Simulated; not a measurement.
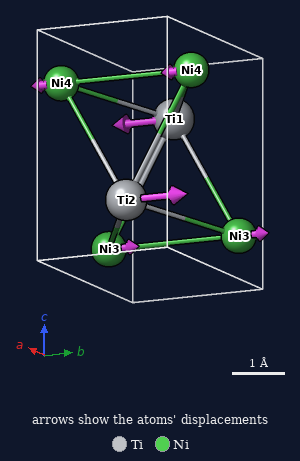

One vibrational mode of crystalline TiNi at the zone centre. The pink arrows give the relative displacements of the atoms. The picture is a ball-and-stick view of the cell of the calculation, seen from a free direction.

All numbers below come from DFT PBE, scalar-relativistic, plane waves, PAW.

Input file:
```yaml
crystal:
  lattice:
    - [4.241157593, 0.0, 0.0]
    - [0.0, 2.8018241657, 0.0]
    - [0.0, 0.0, 4.5844121099]
  atoms:
    - { symbol: Ti, position: [0.25, 0.5, 0.7205098743] }
    - { symbol: Ti, position: [0.75, 0.5, 0.2794901257] }
    - { symbol: Ni, position: [0.25, 0.0, 0.1861950036] }
    - { symbol: Ni, position: [0.75, 0.0, 0.8138049964] }
basis:
  ecutwfc: 420
kpoints:
  mp_grid: { grid: [12, 16, 10] }
hamiltonian:
  xc: pbe
scf:
  occupations: { method: fermi_dirac, width: 0.15 }
output:
  eigenvalues: true
phonons:
  method: dfpt
  eigenvectors: true
```

Run as
```bash
dft run input.yaml --threads 1 --pin off --max-ram 2560MiB --backend cpu --events-out ev --progress --plain --runs-dir out
```

The frequencies depend somewhat on the k-mesh and the smearing.

Describe the mode and give its frequency.

Answer. This is the B₃g mode at 111 cm⁻¹, the lowest optical level, Raman-active by symmetry. All motion is along b; atoms of one kind move against one another, with no net shift of any sublattice; the kinetic energy is shared as Ti 85 %, Ni 15 %.

The PBE phonon run behind this took 21 min of wall time on one thread of Arm Neoverse V2, with a peak memory of 2 GiB. The host was shared with other jobs. The program was a development build.
